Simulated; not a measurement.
A series of calculations on CuO

**1. Relaxation**

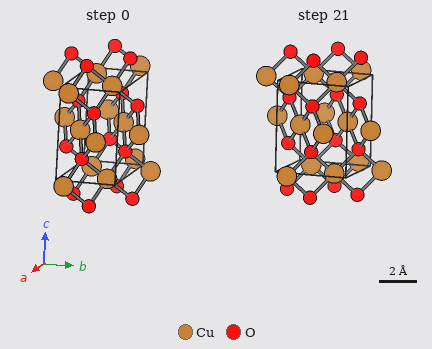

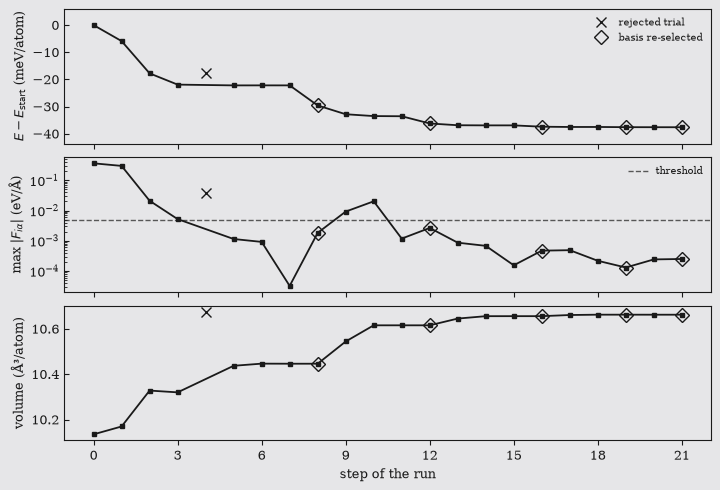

First and last geometry of a relaxation of crystalline CuO (set up in C2/c), with the history of the run. Style: ball-and-stick. Shown: the conventional cell (2 times the calculation's cell), slightly off an axis. Lengths and directions refer to the drawn axes.

Theory: DFT PBEsol, scalar-relativistic, plane waves, PAW. Set-up: plane-wave cutoff 420 eV; k-point mesh 16 × 16 × 8; occupations gaussian; smearing width 0.1 eV; no spin polarisation; cell and atoms relaxed; force threshold 0.005 eV/Å; at most 80 steps.

### What do the curves and the structures tell?

It converged. The largest moves relative to the cell, 0.33 Å, are those of O atoms. Cu stays in place. The volume changes by +5.2 %, with a 4.684 → 4.101 Å (−12.4 %), b 3.423 → 4.085 Å (+19.3 %), c 5.129 → 5.092 Å (−0.7 %), β 99.5° → 90.0°. Some distances before and after: Cu–O 1.961 → 1.927 Å. Among the angles between lasting bonds that change: Cu–O–Cu 145.8° → 116.0°, Cu–O–Cu 104.0° → 115.7°, Cu–O–Cu 108.8° → 116.0°. Within 0.06 Å the space group is C2/c at the start and P4_2/mmc at the end; at a tighter tolerance it can be lower. Over 15 accepted moves (21 points after the start) the energy falls by 37.6 meV per atom. The largest force component left free by the constraints goes from 0.37 to 0.00025 eV/Å. The pressure goes from −2.71 to 0.01 GPa. The line search rejected the trial step at point 4 of the run, counted from 0. At 5 points the geometry stayed and the basis and grid were re-selected for the new cell (energy shift of 7.4 meV per atom at most each time).

**2. Relaxation**

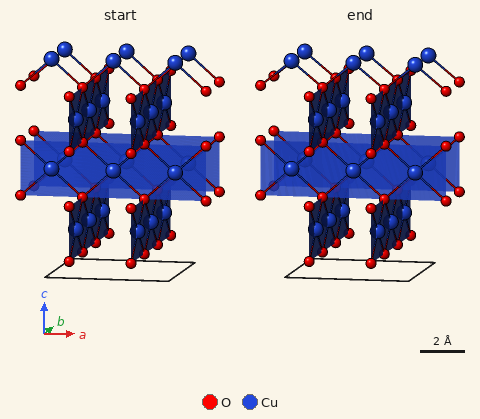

The structure of a slab of composition CuO (cut from the C2/c phase) before (left) and after (right) a constrained relaxation, at one scale.

A polyhedral model of the 2 × 2 repeat of the cell, outlined in the plane, without the vacuum, seen slightly off an axis.

Case: clean slab, lower half held. The slab is the (0 0 1) face of CuO. 4 atoms are held fixed.

Theory: DFT PBEsol, scalar-relativistic, plane waves, PAW. (plane-wave cutoff 420 eV; k-point mesh 10 × 10 × 1; occupations gaussian; smearing width 0.1 eV; no spin polarisation; dipole correction; atoms relaxed in a fixed cell; force threshold 0.03 eV/Å; at most 70 steps)

Q: Summarise the run.

A: The largest move is that of a Cu atom, 0.095 Å along the normal (−c). By element the largest moves are Cu 0.095 Å, O 0.001 Å. The cell stays as it was. Among the contacts that change: Cu–O 1.927 → 1.867 Å. Bond angles that change, for instance: Cu–O–Cu 97.3° → 101.6°, O–Cu–O 97.3° → 101.6°. The energy falls by 30.9 meV per cell of the calculation in 4 geometry steps. The largest force component left free by the constraints goes from 0.63 to 0.0011 eV/Å. Cost: 2.1 min on 2 threads of Intel(R) Xeon(R) Platinum 8559C (Emerald Rapids), on a shared host, peak memory 0.83 GiB.

**3. A change**

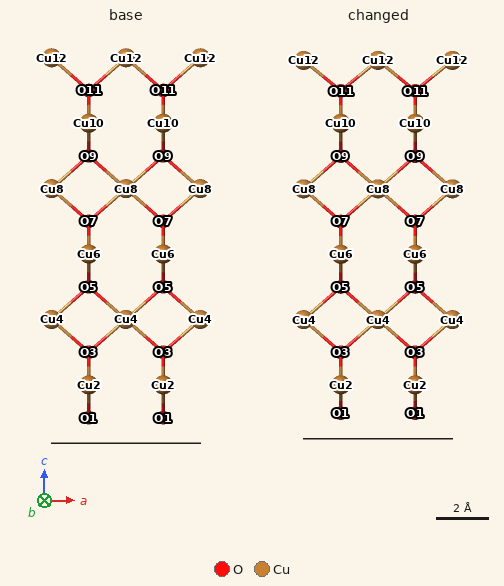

Left: a (0 0 1) slab of CuO as cut from the relaxed bulk. Right: the same structure after one change, at the same scale. The picture is a ball-and-stick view of the 2 × 2 repeat of the cell, outlined in the plane, without the vacuum, seen along the b axis.

Computed with an electronic-structure code, DFT PBEsol, scalar-relativistic, plane waves, PAW. (plane-wave cutoff 420 eV; occupations gaussian; smearing width 0.1 eV; no spin polarisation) The k-mesh is chosen for each cell (12×12×7, 12×12×1).

The atoms of the slab are relaxed at the bulk's in-plane cell.

### How do the computed properties respond?

The surface energy (mean of the two faces) falls from 2.81 to 2.57 J/m². The top spacing, between the Cu and O planes, goes from 1.27 to 1.18 Å (−7.1 %), the bottom one (O to Cu) from 1.27 to 1.10 Å (−13.4 %). The work function of the top face goes from 4.79 to 4.68 eV. The lattice vectors keep their values. The atom that moves furthest relative to the structure's centre is O1 (0.18 Å along the normal (+c)). Largest moves by element: O 0.18 Å, Cu 0.10 Å. Near-neighbour distances before and after: Cu–O 1.927 → 1.819 to 1.932 Å.
